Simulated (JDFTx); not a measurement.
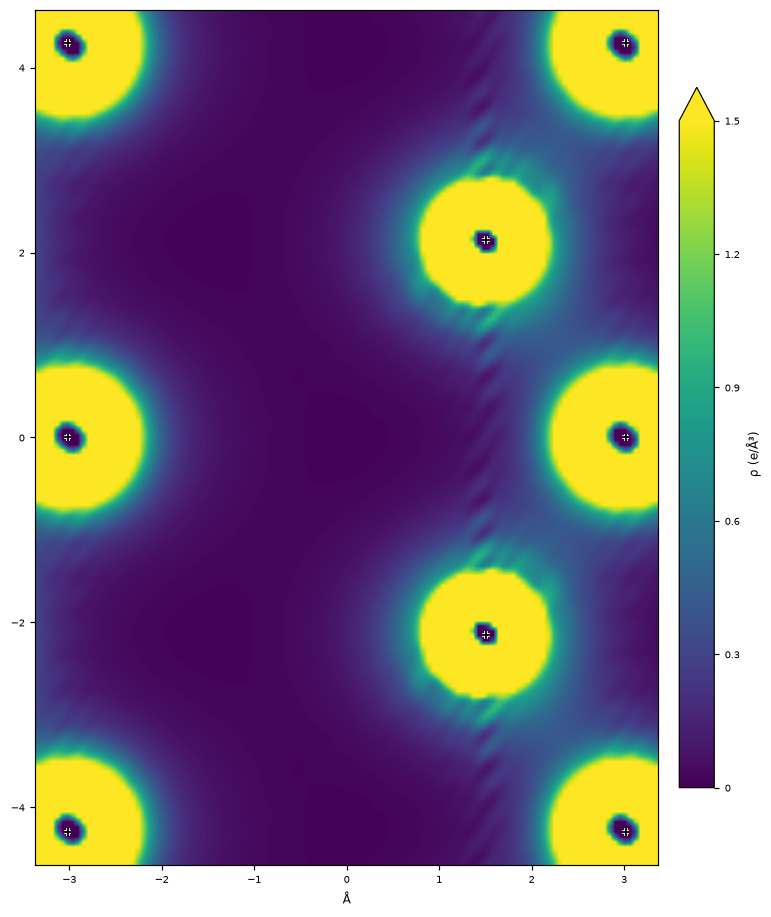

The valence charge density (pseudo) on a plane through atoms (crosses mark nuclei in the plane).

These are results of Kohn-Sham DFT of a periodic cell, LDA, PseudoDojo-SR-LDA-0.4.1-standard in JDFTx 1.7.0 (patched build), not measurements.

Candidates:
A. TlCl, a = 3.91 Å, b = 3.91 Å, c = 3.91 Å, α = 90.00°, β = 90.00°, γ = 90.00°. Space group Pm-3m; computed pressure about −4 GPa in this cell.
B. InAs, a = 6.04 Å, b = 6.04 Å, c = 6.04 Å, α = 90.00°, β = 90.00°, γ = 90.00°. Space group F-43m.

Question: Which system is this?

Answer: Candidate B: InAs on the (110) plane of the conventional cell, which holds In and As. In–As (2.61 Å): the density is about 0.42 e/Å³ at the midpoint.

Run times: of two timed runs behind this, the shorter took 26 s of wall time and the longer 3.1 min, on one thread of AMD EPYC 7R43 (Zen 3) or Intel Xeon 6975P-C (Granite Rapids). Shared hosts.
